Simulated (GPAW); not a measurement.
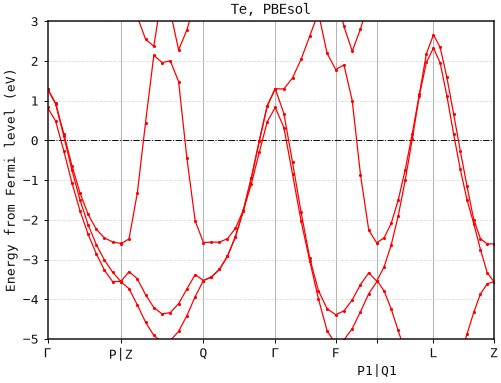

Band structure of Te, space group R-3m (No. 166), 1 atom in the primitive cell (a = 4.612 Å, c = 5.073 Å (hexagonal axes)). Computed with GPAW: PBEsol, PAW data sets generated in the run's folder for this functional, no spin polarisation, no spin-orbit coupling, 7×7×7 k mesh, 600 eV cutoff, Fermi-Dirac smearing of 0.05 eV. Energies are counted from the Fermi level.

A metal: 3 bands cross the Fermi level along this path. Bands cross the Fermi level on every line of the path.

Spin-orbit coupling is left out, which matters for Te. The k mesh is thin for a metal, so its Fermi level is uncertain. This isn't the form of Te at room conditions, which is trigonal, of chains. Bands are joined in order of energy, so crossings between the computed points show as kinks or gaps. In reduced coordinates of the cell that was run, P is (0.468, −0.532, 0.468), Z is (0.5, −0.5, 0.5), Q is (0.436, 0.436, 0.436), F is (0.5, −0.5, 0), P1 is (0.532, −0.468, −0.468), Q1 is (0.564, −0.436, −0.436) and L is (0.5, 0, 0).

Time and hardware: the PBEsol band structure behind this needed 26 s on one thread of Arm Neoverse N1. The host was shared, so the time is rough.
